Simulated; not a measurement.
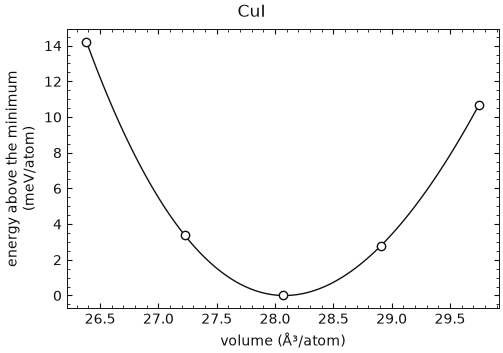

The figure shows the energy above the minimum against volume for CuI, space group F-43m (No. 216).

The given structure:
```cif
data_structure
_symmetry_space_group_name_H-M 'P 1'
_symmetry_Int_Tables_number 1
_cell_length_a 4.2978
_cell_length_b 4.2978
_cell_length_c 4.2978
_cell_angle_alpha 60.000
_cell_angle_beta 60.000
_cell_angle_gamma 60.000
_cell_volume 56.13
loop_
_atom_site_label
_atom_site_type_symbol
_atom_site_fract_x
_atom_site_fract_y
_atom_site_fract_z
_atom_site_occupancy
Cu1 Cu 0.25000 0.25000 0.25000 1
I1 I 0.00000 0.00000 0.00000 1
```

How it was computed, with an electronic-structure code: third-order Birch-Murnaghan fit to density functional energies at scaled volumes of the given relaxed cell, shape and atoms relaxed at each volume (as far as symmetry leaves them free); energies count from the fitted minimum; plane waves with PAW datasets, Γ-centred k mesh. Level: PBE, no spin polarisation.

- wave cutoff: 420 eV
- k mesh: 8×8×8
- occupations: Gaussian
- smearing width: 0.02 eV

This calculation gives: equilibrium volume 28.08 Å³/atom and bulk modulus 39.0 GPa.

Now the level changes from PBE to r2SCAN. The second calculation uses wave cutoff 500.0 eV. What happens?

The equilibrium volume falls from 28.08 to 27.31 Å³/atom (−2.7 %) and the bulk modulus rises from 39.0 to 43.8 GPa (+12 %).

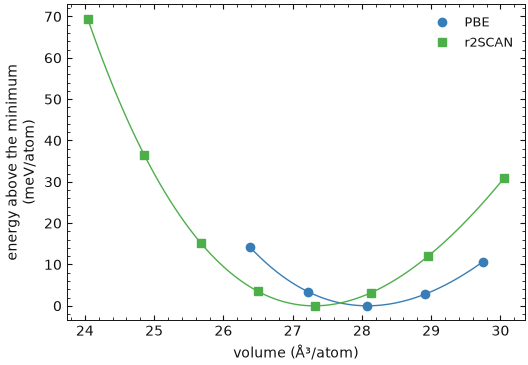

The two results together.

V0 and the bulk modulus come from third-order Birch–Murnaghan fits.

Wall time of the runs with 2 atoms in the input, where recorded: PBE single point (4 runs), 6.1 to 6.4 s each on one thread; PBE cell relaxation, 12 s on 2 threads; r2SCAN single point (7 runs), 9.7 to 37 s each on one thread; r2SCAN cell relaxation, 33 s on one thread. They ran on various AMD EPYC, Arm Neoverse and Intel Xeon processors. The times give a sense of scale, and aren't a controlled comparison. The hosts were shared with other jobs. The program was a development build.
